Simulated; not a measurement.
## Run report: ZrO2, phonon calculation

The run: phonon calculation of ZrO2 (P4₂/nmc, 6 atoms in the cell). Method and program: DFT, LDA, all-electron LAPW, scalar-relativistic; harmonic phonons by finite displacements, no spin polarisation.

The structure derives from an entry of the Crystallography Open Database. It belongs to a series of runs on one base structure; here: volume scaled by 1.015.

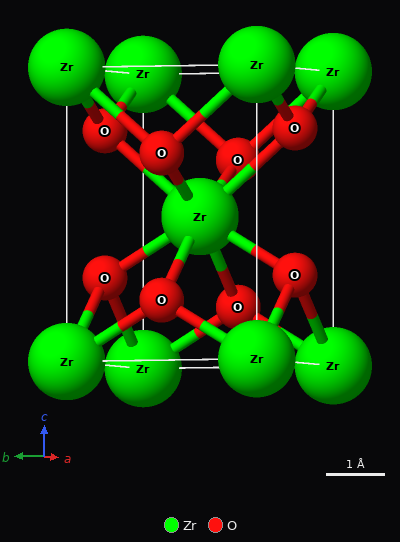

**Figure 1.** The structure as given in the input (ball-and-stick view of the cell of the calculation, seen at an oblique angle). An atom can appear more than once, as a periodic image. Near neighbours in the periodic cell (some may lie outside the picture): Zr has 8 O at 2.07 to 2.35 Å; O has 4 Zr at 2.07 to 2.35 Å.

### Input
```yaml
crystal:
  lattice:
    - [3.57518463655, 0.0, 0.0]
    - [0.0, 3.57518463655, 0.0]
    - [0.0, 0.0, 5.13648474618]
  atoms:
    - { symbol: Zr, position: [0.0, 0.0, 0.0] }
    - { symbol: Zr, position: [0.5, 0.5, 0.5] }
    - { symbol: O, position: [0.0, 0.5, 0.203893560926] }
    - { symbol: O, position: [0.0, 0.5, 0.703893560926] }
    - { symbol: O, position: [0.5, 0.0, 0.296106439074] }
    - { symbol: O, position: [0.5, 0.0, 0.796106439074] }
kpoints:
  mp_grid: { grid: [6, 6, 4] }
scf:
  occupations: { method: fixed }
hamiltonian:
  xc: lda
  pseudopotentials: { kind: all_electron, lapw: { basis_error: 0.001 } }
phonons:
  supercell: [1, 1, 1]
```

Hardware: 2 threads of Arm Neoverse V2, 24 GiB of memory available, shared host.

Command:
```bash
dft run input.yaml --threads 2 --pin off --max-ram 6144MiB --backend cpu --events-out ev --progress --plain --runs-dir out
```

### Log
```
LAPW: plane waves up to 9.952 Å⁻¹, error target 1.0e-3 eV per atom; small_component_spin mean_spin; O in spheres of 0.944 Å, 8 of its electrons in bands, Dirac shells []; Zr in spheres of 1.066 Å, 30 of its electrons in bands, Dirac shells [] (how accurate: hamiltonian.pseudopotentials.lapw.basis_error, Limitations)
Engine: dft, aarch64-unknown-linux-gnu
Pseudopotentials: kind: all_electron
Pseudopotential: Zr, LAPW, valence charge 30, lapw/all_electron/scalar/gaussian/Zr, Koelling and Harmon's equation, gaussian nucleus
Pseudopotential: O, LAPW, valence charge 8, lapw/all_electron/scalar/gaussian/O, Koelling and Harmon's equation, gaussian nucleus
Functional definition: SPW92
  exchange = slater_x
  correlation = pw_c
davidson cushion auto → on  (no smearing: the cushion is to keep the highest requested band from converging to the state above it; pin scf.eigensolver.cushion to override)
Crystal: 6 atoms, lattice volume = 65.654 Å³
Basis set: ecut = 377.35463467779294 eV, 1077 PW (Γ), exchange–correlation at level 2
Bands: 56, of which v1, the nominal top of the filled ones, is band 46 counted from 1 (45 counted from 0)
Symmetry: 16 space group operations
k-points: 30 of 144
Non-local potential: Zr, projectors of the file, none
Non-local potential: O, projectors of the file, none
Initial density: superposition of atomic densities (chi_scale 0.1, normalization cell, long waves kept (reshape's long-wave potential 0.00 eV rms))
Initial wavefunctions: plane waves of lowest kinetic energy (no species holds an atomic orbital)
Functional: x = slater, c = lda
iter 1 solved again at ethr=1.67e-2 eV; its pass at ethr=1.00e-1 eV (dr2=1.54e1 eV) is discarded
SCF iter   1: F=—  HF=-203806.196851 eV  |F-HF|=—  |Δ(HF+E_count)|=         —  Δρ=1.42e-1  dr2=1.53e1  ethr=1.67e-2  ⟨swp⟩=2.0  Hψ=11038  notcnv=0
preconditioner: auto → Resta (q_TF=auto, 2.886 Å⁻¹)  ε∞=3.4  [insulator: Δε(μ)=7.422 eV  Ē_g=19.504 eV  n_scr=28 (ndim 8)  ℏωp=30.4 eV  f_vac=0.003  ε∞_Penn≈3.4]
iter 2 solved again at ethr=2.35e-4 eV; its pass at ethr=1.67e-2 eV (dr2=2.16e-1 eV) is discarded
SCF iter   2: F=—  HF=-203798.976707 eV  |F-HF|=—  |Δ(HF+E_count)|=    7.22e0  Δρ=2.75e-2  dr2=2.16e-1  ethr=2.35e-4  ⟨swp⟩=2.5  Hψ=8556  notcnv=0
SCF iter   3: F=—  HF=-203798.194008 eV  |F-HF|=—  |Δ(HF+E_count)|=   7.83e-1  Δρ=3.25e-2  dr2=8.66e-1  ethr=2.35e-4  ⟨swp⟩=3.0  Hψ=5762  notcnv=0
SCF iter   4: F=—  HF=-203798.031048 eV  |F-HF|=—  |Δ(HF+E_count)|=         —  Δρ=1.07e-2  dr2=8.44e-2  ethr=2.35e-4  ⟨swp⟩=3.0  Hψ=5722  notcnv=0
the basis was enlarged: its passes take 499.5 KiB over the memory plan, 2 of 2 planned eigensolver slots
SCF iter   5: F=—  HF=-203797.987469 eV  |F-HF|=—  |Δ(HF+E_count)|=   4.36e-2  Δρ=4.29e-3  dr2=1.23e-2  ethr=9.17e-5  ⟨swp⟩=3.0  Hψ=5258  notcnv=0
SCF iter   6: F=—  HF=-203797.977789 eV  |F-HF|=—  |Δ(HF+E_count)|=   9.68e-3  Δρ=5.55e-4  dr2=3.03e-4  ethr=1.34e-5  ⟨swp⟩=2.8  Hψ=5168  notcnv=0
SCF iter   7: F=—  HF=-203797.977743 eV  |F-HF|=—  |Δ(HF+E_count)|=   4.61e-5  Δρ=2.65e-4  dr2=6.48e-5  ethr=3.30e-7  ⟨swp⟩=2.9  Hψ=5186  notcnv=0
SCF iter   8: F=—  HF=-203797.977727 eV  |F-HF|=—  |Δ(HF+E_count)|=   1.53e-5  Δρ=7.52e-5  dr2=5.03e-6  ethr=7.05e-8  ⟨swp⟩=3.0  Hψ=5251  notcnv=0
SCF iter   9: F=—  HF=-203797.977726 eV  |F-HF|=—  |Δ(HF+E_count)|=   9.49e-7  Δρ=1.12e-5  dr2=1.09e-7  ethr=5.47e-9  ⟨swp⟩=3.0  Hψ=5394  notcnv=0
SCF iter  10: F=-203797.977726 eV  HF=-203797.977726 eV  |F-HF|=4.95e-10  |Δ(HF+E_count)|=   3.64e-8  Δρ=7.22e-7  dr2=3.07e-10  ethr=1.18e-10  ⟨swp⟩=3.0  Hψ=5401  notcnv=0
SCF 1 converged in 10 iterations: F = -203797.977726 eV  dr2 = 3.07e-10
Symmetry: 2 space group operations
k-points: 56 of 144 (time reversal used)
Initial density: handed on by an earlier stage of this run
Initial wavefunctions: plane waves of lowest kinetic energy (no species holds an atomic orbital; no wavefunctions were taken with the density)
iter 1 solved again at ethr=1.90e-7 eV; its pass at ethr=1.00e-1 eV (dr2=1.75e-4 eV) is discarded
SCF iter   1: F=—  HF=-203797.977101 eV  |F-HF|=—  |Δ(HF+E_count)|=         —  Δρ=4.30e-4  dr2=1.34e-4  ethr=1.90e-7  ⟨swp⟩=4.1  Hψ=25801  notcnv=0
preconditioner: auto → Resta (q_TF=auto, 2.886 Å⁻¹)  ε∞=3.9  [insulator: Δε(μ)=3.951 eV  Ē_g=17.861 eV  n_scr=28 (ndim 8)  ℏωp=30.4 eV  f_vac=0.086  ε∞_Penn≈3.9]
SCF iter   2: F=—  HF=-203797.977055 eV  |F-HF|=—  |Δ(HF+E_count)|=   4.59e-5  Δρ=2.36e-4  dr2=5.32e-5  ethr=1.46e-7  ⟨swp⟩=2.2  Hψ=9534  notcnv=0
SCF iter   3: F=—  HF=-203797.977044 eV  |F-HF|=—  |Δ(HF+E_count)|=   1.08e-5  Δρ=1.18e-4  dr2=7.57e-6  ethr=5.78e-8  ⟨swp⟩=3.0  Hψ=10113  notcnv=0
SCF iter   4: F=—  HF=-203797.977039 eV  |F-HF|=—  |Δ(HF+E_count)|=   5.10e-6  Δρ=3.81e-5  dr2=1.89e-6  ethr=8.22e-9  ⟨swp⟩=3.0  Hψ=9810  notcnv=0
iter 5 solved again at ethr=9.88e-11 eV; its pass at ethr=2.06e-9 eV (dr2=9.09e-8 eV) is discarded
SCF iter   5: F=—  HF=-203797.977038 eV  |F-HF|=—  |Δ(HF+E_count)|=   4.09e-7  Δρ=1.19e-5  dr2=9.08e-8  ethr=9.88e-11  ⟨swp⟩=2.0  Hψ=16990  notcnv=0
SCF iter   6: F=—  HF=-203797.977038 eV  |F-HF|=—  |Δ(HF+E_count)|=   4.19e-9  Δρ=3.42e-6  dr2=8.10e-9  ethr=9.87e-11  ⟨swp⟩=2.3  Hψ=9541  notcnv=0
SCF iter   7: F=—  HF=-203797.977038 eV  |F-HF|=—  |Δ(HF+E_count)|=   3.52e-9  Δρ=2.46e-6  dr2=4.63e-9  ethr=1.89e-11 (applied; sched 8.80e-12)  ⟨swp⟩=2.9  Hψ=9633  notcnv=0
SCF iter   8: F=-203797.977038 eV  HF=-203797.977038 eV  |F-HF|=1.46e-10  |Δ(HF+E_count)|=   2.12e-9  Δρ=4.72e-7  dr2=1.16e-10  ethr=1.84e-11 (applied; sched 5.03e-12)  ⟨swp⟩=2.0  Hψ=9520  notcnv=0
SCF 2 converged in 8 iterations: F = -203797.977038 eV  dr2 = 1.16e-10
iter 1 solved again at ethr=1.95e-7 eV; its pass at ethr=1.00e-1 eV (dr2=1.79e-4 eV) is discarded
SCF iter   1: F=—  HF=-203797.977090 eV  |F-HF|=—  |Δ(HF+E_count)|=         —  Δρ=4.35e-4  dr2=1.37e-4  ethr=1.95e-7  ⟨swp⟩=4.1  Hψ=25787  notcnv=0
SCF iter   2: F=—  HF=-203797.977043 eV  |F-HF|=—  |Δ(HF+E_count)|=   4.75e-5  Δρ=2.38e-4  dr2=5.44e-5  ethr=1.49e-7  ⟨swp⟩=2.2  Hψ=9532  notcnv=0
SCF iter   3: F=—  HF=-203797.977032 eV  |F-HF|=—  |Δ(HF+E_count)|=   1.10e-5  Δρ=1.22e-4  dr2=8.06e-6  ethr=5.91e-8  ⟨swp⟩=3.0  Hψ=10113  notcnv=0
SCF iter   4: F=—  HF=-203797.977026 eV  |F-HF|=—  |Δ(HF+E_count)|=   5.47e-6  Δρ=3.89e-5  dr2=1.92e-6  ethr=8.76e-9  ⟨swp⟩=3.0  Hψ=9786  notcnv=0
iter 5 solved again at ethr=9.68e-11 eV; its pass at ethr=2.09e-9 eV (dr2=8.91e-8 eV) is discarded
SCF iter   5: F=—  HF=-203797.977026 eV  |F-HF|=—  |Δ(HF+E_count)|=   4.14e-7  Δρ=1.19e-5  dr2=8.90e-8  ethr=9.68e-11  ⟨swp⟩=2.0  Hψ=16992  notcnv=0
SCF iter   6: F=—  HF=-203797.977026 eV  |F-HF|=—  |Δ(HF+E_count)|=   4.48e-9  Δρ=3.43e-6  dr2=8.17e-9  ethr=9.68e-11  ⟨swp⟩=2.2  Hψ=9532  notcnv=0
SCF iter   7: F=—  HF=-203797.977026 eV  |F-HF|=—  |Δ(HF+E_count)|=   3.52e-9  Δρ=2.51e-6  dr2=4.84e-9  ethr=1.90e-11 (applied; sched 8.88e-12)  ⟨swp⟩=2.9  Hψ=9662  notcnv=0
SCF iter   8: F=-203797.977026 eV  HF=-203797.977026 eV  |F-HF|=8.73e-11  |Δ(HF+E_count)|=   2.12e-9  Δρ=4.75e-7  dr2=1.18e-10  ethr=1.84e-11 (applied; sched 5.26e-12)  ⟨swp⟩=2.0  Hψ=9520  notcnv=0
SCF 3 converged in 8 iterations: F = -203797.977026 eV  dr2 = 1.18e-10
Symmetry: 1 space group operations
k-points: 76 of 144 (time reversal used)
iter 1 solved again at ethr=3.00e-7 eV; its pass at ethr=1.00e-1 eV (dr2=2.76e-4 eV) is discarded
SCF iter   1: F=—  HF=-203797.977222 eV  |F-HF|=—  |Δ(HF+E_count)|=         —  Δρ=5.11e-4  dr2=2.17e-4  ethr=3.00e-7  ⟨swp⟩=4.0  Hψ=34462  notcnv=0
preconditioner: auto → Resta (q_TF=auto, 2.886 Å⁻¹)  ε∞=3.9  [insulator: Δε(μ)=3.952 eV  Ē_g=17.859 eV  n_scr=28 (ndim 8)  ℏωp=30.4 eV  f_vac=0.086  ε∞_Penn≈3.9]
SCF iter   2: F=—  HF=-203797.977150 eV  |F-HF|=—  |Δ(HF+E_count)|=   7.20e-5  Δρ=2.86e-4  dr2=6.28e-5  ethr=2.36e-7  ⟨swp⟩=2.1  Hψ=12932  notcnv=0
SCF iter   3: F=—  HF=-203797.977134 eV  |F-HF|=—  |Δ(HF+E_count)|=   1.58e-5  Δρ=1.22e-4  dr2=1.18e-5  ethr=6.83e-8  ⟨swp⟩=3.0  Hψ=13898  notcnv=0
SCF iter   4: F=—  HF=-203797.977128 eV  |F-HF|=—  |Δ(HF+E_count)|=   5.99e-6  Δρ=4.49e-5  dr2=1.36e-6  ethr=1.28e-8  ⟨swp⟩=3.0  Hψ=13280  notcnv=0
iter 5 solved again at ethr=9.60e-11 eV; its pass at ethr=1.48e-9 eV (dr2=8.83e-8 eV) is discarded
SCF iter   5: F=—  HF=-203797.977127 eV  |F-HF|=—  |Δ(HF+E_count)|=   3.71e-7  Δρ=1.05e-5  dr2=8.78e-8  ethr=9.60e-11  ⟨swp⟩=2.0  Hψ=22352  notcnv=0
SCF iter   6: F=—  HF=-203797.977127 eV  |F-HF|=—  |Δ(HF+E_count)|=   1.59e-8  Δρ=5.16e-6  dr2=1.81e-8  ethr=9.55e-11  ⟨swp⟩=3.0  Hψ=13431  notcnv=0
SCF iter   7: F=—  HF=-203797.977127 eV  |F-HF|=—  |Δ(HF+E_count)|=   5.01e-9  Δρ=2.32e-6  dr2=3.15e-9  ethr=1.97e-11  ⟨swp⟩=2.6  Hψ=12984  notcnv=0
SCF iter   8: F=-203797.977127 eV  HF=-203797.977127 eV  |F-HF|=2.91e-10  |Δ(HF+E_count)|=  7.57e-10  Δρ=6.64e-7  dr2=3.09e-10  ethr=1.84e-11 (applied; sched 3.43e-12)  ⟨swp⟩=2.0  Hψ=12920  notcnv=0
SCF 4 converged in 8 iterations: F = -203797.977127 eV  dr2 = 3.09e-10
iter 1 solved again at ethr=2.60e-7 eV; its pass at ethr=1.00e-1 eV (dr2=2.39e-4 eV) is discarded
SCF iter   1: F=—  HF=-203797.977214 eV  |F-HF|=—  |Δ(HF+E_count)|=         —  Δρ=5.10e-4  dr2=2.16e-4  ethr=2.60e-7  ⟨swp⟩=4.0  Hψ=34653  notcnv=0
preconditioner: auto → Resta (q_TF=auto, 2.886 Å⁻¹)  ε∞=3.9  [insulator: Δε(μ)=3.950 eV  Ē_g=17.863 eV  n_scr=28 (ndim 8)  ℏωp=30.4 eV  f_vac=0.086  ε∞_Penn≈3.9]
SCF iter   2: F=—  HF=-203797.977141 eV  |F-HF|=—  |Δ(HF+E_count)|=   7.24e-5  Δρ=2.85e-4  dr2=6.29e-5  ethr=2.35e-7  ⟨swp⟩=2.1  Hψ=12932  notcnv=0
SCF iter   3: F=—  HF=-203797.977125 eV  |F-HF|=—  |Δ(HF+E_count)|=   1.58e-5  Δρ=1.22e-4  dr2=1.15e-5  ethr=6.84e-8  ⟨swp⟩=3.0  Hψ=13910  notcnv=0
SCF iter   4: F=—  HF=-203797.977119 eV  |F-HF|=—  |Δ(HF+E_count)|=   5.94e-6  Δρ=4.49e-5  dr2=1.38e-6  ethr=1.25e-8  ⟨swp⟩=3.0  Hψ=13294  notcnv=0
iter 5 solved again at ethr=9.69e-11 eV; its pass at ethr=1.50e-9 eV (dr2=8.92e-8 eV) is discarded
SCF iter   5: F=—  HF=-203797.977119 eV  |F-HF|=—  |Δ(HF+E_count)|=   3.78e-7  Δρ=1.05e-5  dr2=8.87e-8  ethr=9.69e-11  ⟨swp⟩=2.0  Hψ=22353  notcnv=0
SCF iter   6: F=—  HF=-203797.977119 eV  |F-HF|=—  |Δ(HF+E_count)|=   1.46e-8  Δρ=5.17e-6  dr2=1.78e-8  ethr=9.64e-11  ⟨swp⟩=3.0  Hψ=13446  notcnv=0
SCF iter   7: F=—  HF=-203797.977119 eV  |F-HF|=—  |Δ(HF+E_count)|=   3.99e-9  Δρ=2.29e-6  dr2=3.08e-9  ethr=1.94e-11  ⟨swp⟩=2.5  Hψ=12961  notcnv=0
SCF iter   8: F=-203797.977119 eV  HF=-203797.977119 eV  |F-HF|=8.73e-11  |Δ(HF+E_count)|=  4.95e-10  Δρ=6.55e-7  dr2=3.01e-10  ethr=1.84e-11 (applied; sched 3.35e-12)  ⟨swp⟩=2.0  Hψ=12920  notcnv=0
SCF 5 converged in 8 iterations: F = -203797.977119 eV  dr2 = 3.01e-10
SCF converged after 10 iterations
Free energy (F): -203797.977726 eV
Harris-Foulkes:  -203797.977726 eV  (|F-HF|=4.95e-10)
Internal energy: -203797.977726 eV  (E = F + TS)
E sigma→0 (E₀):  -203797.977726 eV
Fermi energy:    12.564072 eV
--- Per-component energies (eV) ---
  E_band       = -12164.677353
  E_kinetic    = 210142.835031
  E_xc         = -6891.374290
  E_electrostatic = -407049.438467  (all electrons and nuclei)
  E_smearing   = -0.000000  (= −TS)
  E_closure    = 0.000000  (closes the sum)
  E_atoms      = -203737.427329  (free atoms, spherical and without spin; not in F)
  Σ components = -203797.977726   (vs F -203797.977726, Δ=0.00e0)
  Basis errors (estimates in eV, not in F): energy 4.2e-4 per atom: plane waves 3.9e-4 (2.3e-4 summed), levels above the bands 0.0e0, relativity 1.1e-8, radial functions 3.2e-5, core shells 3.8e-11; eigenvalues (radial functions only) 6.3e-7; not estimated: angular momenta, meshes, grids; target (lapw.basis_error) 1.0e-3; muffin-tin radii O 0.944 Å, Zr 1.066 Å
--- Forces (eV/Å), atoms counted from 1 ---
  atom   1  Zr     0.00000000     0.00000000     0.00000000
  atom   2  Zr     0.00000000     0.00000000     0.00000000
  atom   3  O      0.00000000     0.00000000     0.00040718
  atom   4  O     -0.00000000     0.00000000     0.00040718
  atom   5  O      0.00000000     0.00000000    -0.00040718
  atom   6  O     -0.00000000     0.00000000    -0.00040718
  max |Σ_I F_I| component: 8.67e-19 eV/Å
--- Band table (eV; the first three rows and the last of 30) ---
  k-point 0: bands = ["-487.0544", "-487.0544", "-487.0544", "-487.0544", "-383.4591", "-383.4591", "-297.0543", "-297.0543", "-297.0511", "-297.0511", "-297.0511", "-297.0511", "-154.8871", "-154.8871", "-154.8846", "-154.8846", "-154.8732", "-154.8732", "-154.8732", "-154.8732", "-154.8696", "-154.8696", "-34.5607", "-34.4968", "-13.2669", "-12.6744", "-12.6744", "-12.5171", "-12.4974", "-12.4974", "-4.8656", "-3.5516", "-2.7519", "-2.4578", "7.3380", "7.7241", "7.8749", "7.8749", "10.0373", "10.0373", "11.2786", "11.2786", "12.0194", "12.4208", "12.4208", "12.4606", "16.5152", "17.0259", "17.6558", "17.8687", "19.3478", "19.4752", "20.7345", "20.7345", "22.5235", "22.5235"]
  k-point 1: bands = ["-487.0544", "-487.0544", "-487.0544", "-487.0544", "-383.4591", "-383.4591", "-297.0543", "-297.0543", "-297.0511", "-297.0511", "-297.0511", "-297.0511", "-154.8871", "-154.8871", "-154.8846", "-154.8846", "-154.8732", "-154.8732", "-154.8732", "-154.8732", "-154.8696", "-154.8696", "-34.5514", "-34.5062", "-13.1707", "-12.6489", "-12.6489", "-12.6433", "-12.5236", "-12.5236", "-4.5736", "-3.4103", "-3.0989", "-2.6336", "7.8733", "8.0610", "8.0610", "8.3195", "9.4287", "9.4287", "11.0469", "11.5815", "11.7622", "11.7622", "12.4690", "12.4690", "16.6831", "17.2787", "17.6323", "17.7496", "19.9825", "20.3554", "20.8305", "20.8305", "22.0934", "22.0934"]
  k-point 2: bands = ["-487.0544", "-487.0544", "-487.0544", "-487.0544", "-383.4591", "-383.4591", "-297.0543", "-297.0543", "-297.0511", "-297.0511", "-297.0511", "-297.0511", "-154.8871", "-154.8871", "-154.8846", "-154.8846", "-154.8732", "-154.8732", "-154.8732", "-154.8732", "-154.8696", "-154.8696", "-34.5288", "-34.5288", "-12.9217", "-12.9217", "-12.5912", "-12.5912", "-12.5820", "-12.5820", "-3.8587", "-3.8587", "-3.0426", "-3.0426", "8.5391", "8.5391", "8.6819", "8.6819", "9.2855", "9.2855", "9.8263", "9.8263", "12.0946", "12.0946", "12.5163", "12.5163", "17.1245", "17.1245", "17.7136", "17.7136", "21.1359", "21.1359", "21.2924", "21.2924", "21.4725", "21.4725"]
  k-point 29: bands = ["-487.0544", "-487.0544", "-487.0544", "-487.0544", "-383.4591", "-383.4591", "-297.0543", "-297.0543", "-297.0511", "-297.0511", "-297.0511", "-297.0511", "-154.8871", "-154.8871", "-154.8846", "-154.8846", "-154.8732", "-154.8732", "-154.8732", "-154.8732", "-154.8696", "-154.8696", "-34.4909", "-34.4909", "-13.0592", "-13.0592", "-13.0592", "-13.0592", "-12.6834", "-12.6834", "-2.9485", "-2.9485", "-2.9485", "-2.9485", "8.1555", "8.1555", "8.4832", "8.4832", "10.6867", "10.6867", "10.6867", "10.6867", "11.1558", "11.1558", "12.5248", "12.5248", "17.7530", "17.7530", "18.1378", "18.1378", "19.2747", "19.2747", "19.2747", "19.2747", "20.9390", "20.9390"]
--- Phonons: 4 displaced members + reference (amplitude 0.01 Å, Σ member SCF iterations 32) ---
  symmetry images taken by strict's conditions (phonons.symmetry_images: auto; settled by no image being taken that strict refuses)
  ASR residual: 2.482e-3 → 0.000e0 eV/Å²; symmetrization residual: 1.227e-3 eV/Å²
  largest component of a force at the reference: 4.1e-4 eV/Å
  ASR residual per site (eV/Å²): 2.48e-3 2.48e-3 1.86e-3 1.86e-3 1.86e-3 1.86e-3
  Γ frequencies (cm⁻¹): 0.00 0.00 0.00 125.45 125.45 136.70 136.70 273.95 312.10 328.69 435.00 435.00 446.33 446.33 591.43 637.42 637.42 648.55
  density of states and harmonic sums: on the 17×17×12 q-mesh, interpolated from the force constants of a 1×1×1 supercell (no non-analytic term)
  largest difference from the sums on the solved wave vectors: F 3.06e-1 eV, S 5.64e-4 and C_V 2.58e-4 eV/K
  zero-point energy: 0.390698 eV/cell   skipped modes (ω ≤ 0): 3   left out of the sums: 4.81e-5 of the cell's modes: C_V's classical limit lies that fraction below 3 k_B per atom; for a crystal, a wire or a layer, F and S can be off by more, and a phonons.interpolated_qmesh denser along its periods is the remedy for the sampling
```

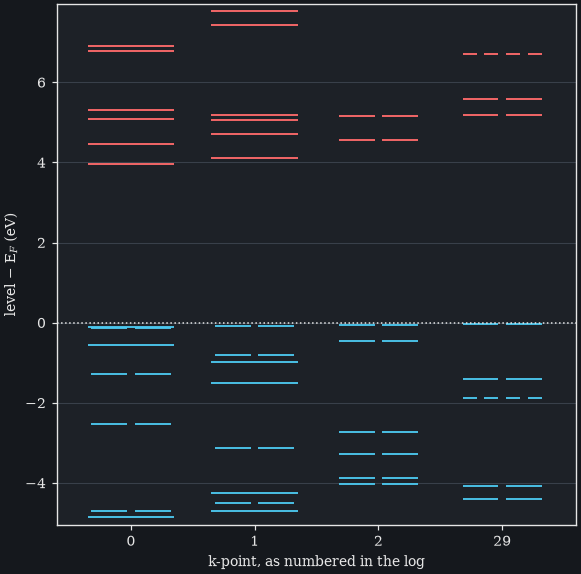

**Figure 2.** Kohn–Sham levels near the Fermi level (dotted) at the few k-points that the log prints; levels within 0.02 eV of each other stand side by side. Among these points the highest filled and lowest empty levels are 3.99 eV apart; the gap on the full mesh, 3.95 eV, has an edge at a point that isn't printed.

### Results in brief

| quantity | value |
| --- | --- |
| outcome | converged |
| space group (tolerance 0.01 Å) | P4₂/nmc (137) |
| electrons in bands (core shells apart) | 92 |
| free energy | −203797.9777 eV |
| Fermi energy | 12.564 eV |
| gap on the k-point mesh | 3.95 eV |
| largest force (length of the vector) | under 0.001 eV/Å |
| wall time | 5.4 min (CPU time 11 min) |
| peak memory | 0.92 GiB |
